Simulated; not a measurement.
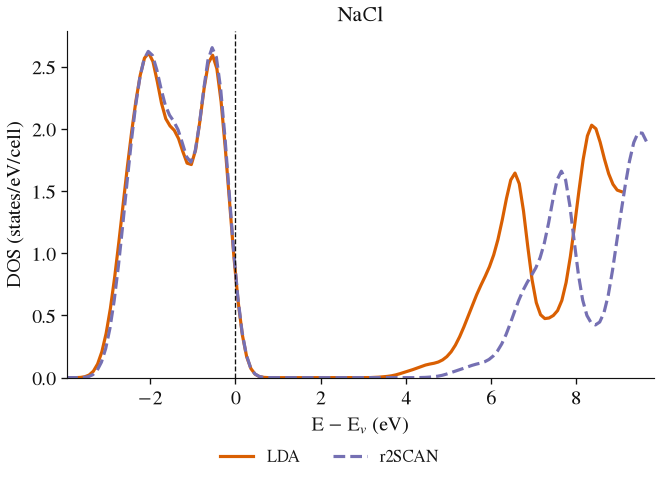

Total densities of states of CsCl-type NaCl, space group Pm-3m (No. 221), 2 atoms in the cell (cubic a = 3.502 Å), by two methods on the same cell. The DOS curves are built from the levels of the k mesh with Gaussians 0.55 eV wide, which also blur the band edges; ripples of that width can come from the mesh. Each is counted from its own valence-band top.

**What changes from one method to the other?**

LDA gives a gap of 3.60 eV and r2SCAN gives a gap of 4.78 eV.

Settings. LDA: all-electron LAPW, no spin polarisation, no spin-orbit coupling, 8×8×8 k mesh, Fermi-Dirac smearing of 0.05 eV. r2SCAN: all-electron LAPW, no spin polarisation, no spin-orbit coupling, 8×8×8 k mesh, Fermi-Dirac smearing of 0.05 eV.

Gaps are the smallest over all k points computed. LDA, GGA and most meta-GGA functionals understate gaps. The usual form of NaCl is rocksalt.

Wall time of the runs with 2 atoms in the input: LDA band structure, 4 s on one thread of Arm Neoverse V2; r2SCAN band structure, 5.9 s on one thread of AMD EPYC 7R43 (Zen 3). The times give a sense of scale, and aren't a controlled comparison. The hosts were shared with other jobs. The program was a development build.
